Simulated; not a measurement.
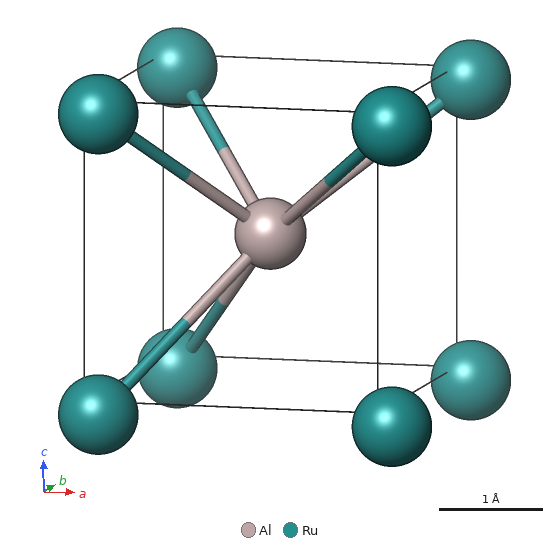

Drawn in the ball-and-stick manner and seen slightly off an axis. The lines enclose the unit cell; boundary atoms appear with their images.

Cell parameters: a = 2.972 Å, b = 2.951 Å, c = 2.975 Å, α = 90.06°, β = 89.90°, γ = 89.94°.

### What is the chemical formula?

AlRu. The cell holds 1 Al, 1 Ru, counting shared atoms by their share.

### What is the undistorted parent?

It is a distorted form of a primitive cubic structure, space group Pm-3m (No. 221) within 0.45 Å: caesium chloride (CsCl, B2) type.

It goes back to a structure as deposited in the Crystallography Open Database. The cell was then strained or its atoms displaced on purpose. A calculation with the program used it as input.

At this level of theory the cell isn't at rest (compressed, at 6 GPa and force components up to 1.3 eV/Å), so its distances can differ from those at equilibrium, the more so the softer the solid.

The PBEsol single point behind this (2 atoms in its input) needed 54 s on one thread (processor not recorded). The command was `dft run input.yaml --threads 1 --pin off --max-ram 1331MiB --backend cpu --events-out ev --progress --plain --runs-dir out`. The program was a development build.
